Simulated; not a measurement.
System: YPd$_{3}$.

The calculation's input:

```
crystal:
  lattice:
    - [4.1477849616, 0.0, 0.0]
    - [0.0, 4.1477849616, 0.0]
    - [0.0, 0.0, 4.1477849616]
  atoms:
    - { symbol: "Y", position: [0.0, 0.0, 0.0] }
    - { symbol: Pd, position: [0.0, 0.5, 0.5] }
    - { symbol: Pd, position: [0.5, 0.0, 0.5] }
    - { symbol: Pd, position: [0.5, 0.5, 0.0] }
kpoints:
  mp_grid: { grid: [8, 8, 8] }
scf:
  occupations: { method: fermi_dirac, width: 0.05 }
hamiltonian:
  xc: lda
  pseudopotentials: { kind: paw }
output:
  forces: true
  stress: true
  eigenvalues: true
  efg: { contact_densities: true }
  write_density: true
  write_potential: true
  elf: true
  volumetric_format: npy
```

Launched as:

```sh
dft run input.yaml --threads 1 --pin off --max-ram 4096MiB --backend cpu --events-out ev --progress --plain --runs-dir out
```

Below, planes, directions and counts refer to the conventional cell (a = 4.15 Å, b = 4.15 Å, c = 4.15 Å, α = 90.00°, β = 90.00°, γ = 90.00°).

Space group Pm-3m; computed pressure about −12 GPa in this cell; computed without spin polarisation.

Level of theory: DFT, LDA, PAW with the program's default frozen-core files, scalar-relativistic.

### What can the converged valence pseudo-density and electron localisation function tell about the bonding?

Y–Pd (2.93 Å): ρ is about 0.21 e/Å³ halfway; the ELF is about 0.15 at the midpoint; no localised pair shows between them.

### Does the calculation give a band gap?

It has no gap at the Fermi level in this calculation.

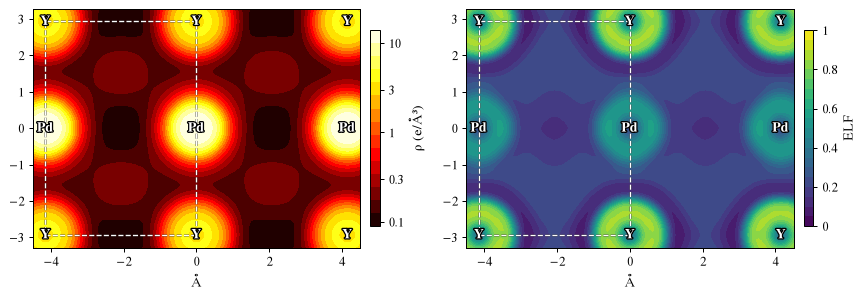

Computed valence pseudo-density and electron localisation function on the (110) plane of the conventional cell, in this order. 

Core electrons are frozen (PAW), and the valence fields are smoothed inside the atomic spheres.

Run time: the run behind this (4 atoms in its input) needed 8.4 s of wall time on one thread of Arm Neoverse V1, with a peak memory of 0.41 GiB. The host was shared, so the time is rough. The program was a development build.
